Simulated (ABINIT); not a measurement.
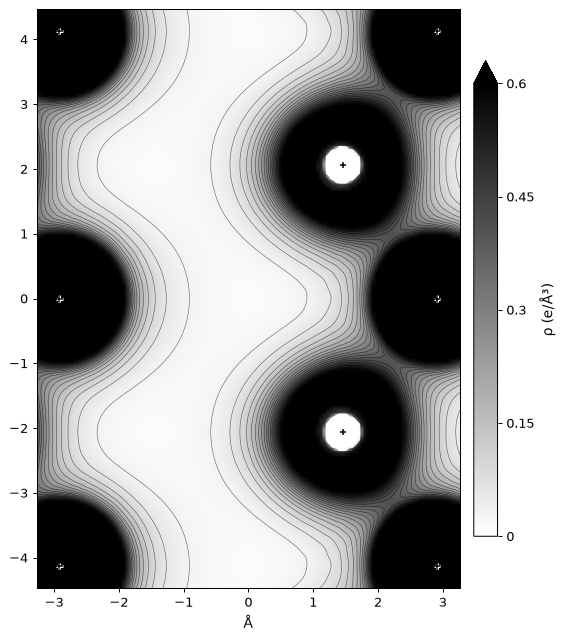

The valence charge density (pseudo) on a plane through atoms (crosses mark nuclei in the plane).

Method: Kohn-Sham DFT of a periodic cell, PBE, JTH PAW PBE v2.0 in ABINIT.

Candidates:
A. Cu₂Se, a = 5.84 Å, b = 5.84 Å, c = 5.84 Å, α = 90.00°, β = 90.00°, γ = 90.00°. Space group F-43m.
B. CdS, a = 5.83 Å, b = 5.83 Å, c = 5.83 Å, α = 90.00°, β = 90.00°, γ = 90.00°. Space group F-43m; computed pressure about 3 GPa in this cell.
C. ZrN, a = 4.60 Å, b = 4.60 Å, c = 4.60 Å, α = 90.00°, β = 90.00°, γ = 90.00°. Space group Fm-3m.

Which system is this?

Candidate B: CdS on the (110) plane of the conventional cell, which holds Cd and S. Cd–S (2.53 Å): the density is about 0.41 e/Å³ at the midpoint.

Timing: 3 timed runs behind this (inputs of 2 to 3 atoms) took 35 s to 1.9 min of wall time each, on one thread of Arm Neoverse V1 or Intel Xeon at 2.7 GHz. The hosts were shared with other jobs, which can slow a run.
